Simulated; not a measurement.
SnSb: several calculations on one system

### Vibrations

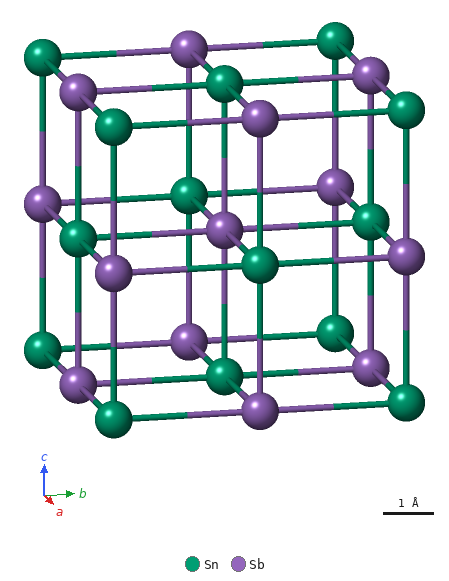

Lattice vibrations of a crystal of SnSb, space group Fm-3m (No. 225), at the zone centre. A ball-and-stick model of the conventional cell (4 times the calculation's cell), seen slightly off an axis. Lengths and directions refer to the drawn axes.

Theory: DFT PBEsol, scalar-relativistic, plane waves, PAW.

The input:
```yaml
crystal:
  lattice:
    - [0.0, 3.045787513, 3.045787513]
    - [3.045787513, 0.0, 3.045787513]
    - [3.045787513, 3.045787513, 0.0]
  atoms:
    - { symbol: Sn, position: [0.0, 0.0, 0.0] }
    - { symbol: Sb, position: [0.5, 0.5, 0.5] }
basis:
  ecutwfc: 420
kpoints:
  mp_grid: { grid: [12, 12, 12] }
hamiltonian:
  xc: pbesol
scf:
  occupations: { method: fermi_dirac, width: 0.15 }
output:
  eigenvalues: true
phonons:
  method: dfpt
  eigenvectors: true
```

Launched with:
```bash
dft run input.yaml --threads 1 --pin off --max-ram 3072MiB --backend cpu --events-out ev --progress --plain --runs-dir out
```

The frequencies depend somewhat on the k-mesh and the smearing.

List the optical modes.

The calculation's cell holds 2 atoms, so there are 3 optical modes, in 1 level. The optical modes span T₁u. No level is unstable.

| level | symmetry | frequency (cm⁻¹) | activity |
| --- | --- | --- | --- |
| 1 | T₁u | 84 | infrared-active |

In this calculation the crystal has no gap, so free carriers would screen its infrared response.

The modes drawn as arrows (one member of each degenerate set):

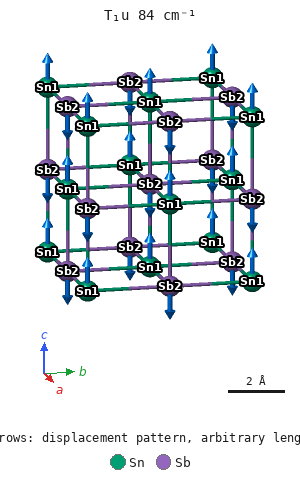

### One mode

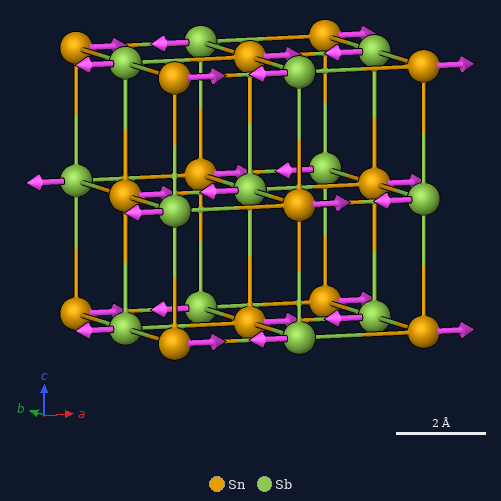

One vibrational mode of a crystal of SnSb at the zone centre. The pink arrows give the relative displacements of the atoms. A ball-and-stick model of the conventional cell (4 times the calculation's cell), seen slightly off an axis. Lengths and directions refer to the drawn axes.

Theory: DFT LDA, scalar-relativistic, plane waves, PAW.

Input
```yaml
crystal:
  lattice:
    - [0.0, 3.0217480696, 3.0217480696]
    - [3.0217480696, 0.0, 3.0217480696]
    - [3.0217480696, 3.0217480696, 0.0]
  atoms:
    - { symbol: Sn, position: [0.0, 0.0, 0.0] }
    - { symbol: Sb, position: [0.5, 0.5, 0.5] }
basis:
  ecutwfc: 420
kpoints:
  mp_grid: { grid: [12, 12, 12] }
hamiltonian:
  xc: lda
scf:
  occupations: { method: fermi_dirac, width: 0.15 }
output:
  eigenvalues: true
phonons:
  method: dfpt
  eigenvectors: true
```

Launched with:
```bash
dft run input.yaml --threads 1 --pin off --max-ram 3072MiB --backend cpu --events-out ev --progress --plain --runs-dir out
```

The frequencies depend somewhat on the k-mesh and the smearing.

Give the symmetry, activity and frequency of this mode.

This is the T₁u mode (triply degenerate; one member of the set is drawn) at 86 cm⁻¹, the only optical level, infrared-active by symmetry. The Sn sublattice moves against the Sb sublattice, along a; the kinetic energy is shared as Sn 51 %, Sb 49 %. In this calculation the crystal has no gap, so free carriers would screen its infrared response.

### Softest mode

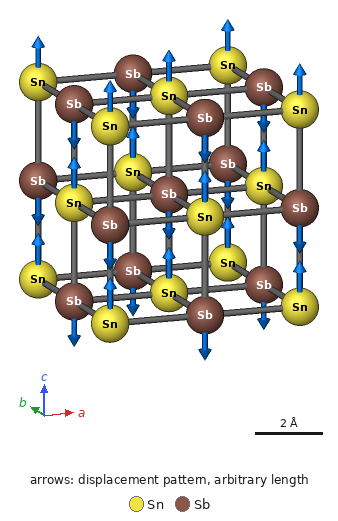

The lowest optical mode of crystalline SnSb, space group Fm-3m (No. 225), at the zone centre. The blue arrows are the displacements of the atoms (eigenvector over the root of the mass), of arbitrary overall length and sign. The picture is a ball-and-stick view of the conventional cell (4 times the calculation's cell), seen slightly off an axis. Lengths and directions refer to the drawn axes.

These are results of an electronic-structure code, DFT r2SCAN, scalar-relativistic, plane waves, PAW, not measurements. Set-up: plane-wave cutoff 500 eV; k-point mesh 12 × 12 × 12; occupations fermi dirac; smearing width 0.15 eV; no spin polarisation.

The frequencies depend somewhat on the k-mesh and the smearing.

Is the structure stable against all modes at this point?

Yes: this softest mode has a real frequency, and so have all others here. That speaks for this wave vector alone: the rest of the zone isn't judged here. This is the T₁u mode (triply degenerate; one member of the set is drawn) at 66 cm⁻¹, the only optical level, infrared-active by symmetry. The Sn sublattice moves against the Sb sublattice, along c; the kinetic energy is shared as Sn 51 %, Sb 49 %. In this calculation the crystal has no gap, so free carriers would screen its infrared response.

Wall times: LDA phonon run, 36 s; PBEsol phonon run, 38 s; r2SCAN phonon run, 2.5 min. They ran on one thread of Intel Xeon Platinum 8488C (Sapphire Rapids). The times give a sense of scale, and aren't a controlled comparison. The hosts were shared, and the program was a development build.
